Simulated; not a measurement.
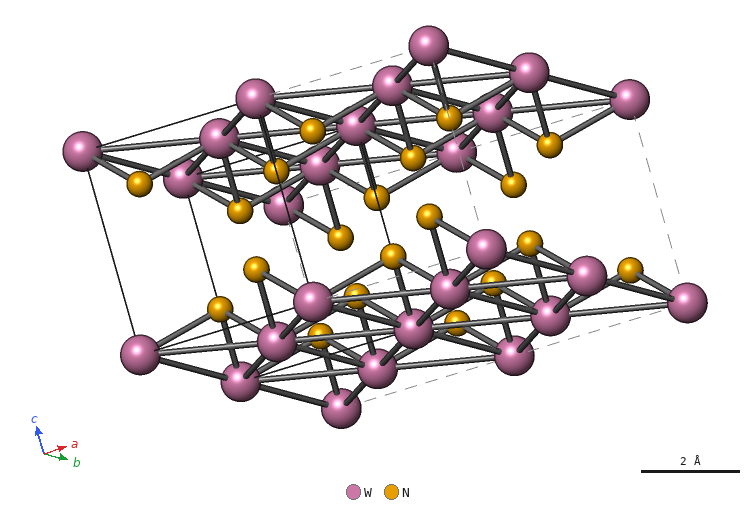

Ball-and-stick drawing of the structure, looking from a general direction. The structure is repeated 2×2×1 times; solid lines mark one conventional unit cell.

WN2, space group C2/m (No. 12), a = 5.20 Å, b = 2.83 Å, c = 5.05 Å, α = 90.00°, β = 110.10°, γ = 90.00°.

Run with an electronic-structure code, DFT, PBE, plane waves, PAW and these settings: wavefunction cutoff 420 eV, k-points about 0.26 Å⁻¹ apart, Fermi-Dirac smearing of 0.02 eV, no spin polarisation.

> What is the band gap, if any?

No gap: in this calculation bands cross the Fermi level.

> Under what pressure is the structure?

The computed pressure is 21.1 GPa (compressed: it would expand). The stress isn't hydrostatic: its largest component is 41.9 GPa in size.

Provenance: a structure based on an entry of the Crystallography Open Database. The cell was then strained or its atoms displaced on purpose. The program was used for an electronic-structure calculation on it.

At this level of theory the run's own cell isn't at rest (compressed, at 21 GPa), so its distances can differ from those at equilibrium, the more so the softer the solid.

Cost: the PBE single point behind this (3 atoms in its input) took 4 s (wall time) on 4 threads of Arm Neoverse V1, with a peak memory of 0.42 GiB. Command: `dft run input.yaml --threads 4 --pin off --max-ram 4608MiB --backend cpu --events-out ev --progress --plain --runs-dir out`. The host was shared, so the time is rough. The program was a development build.
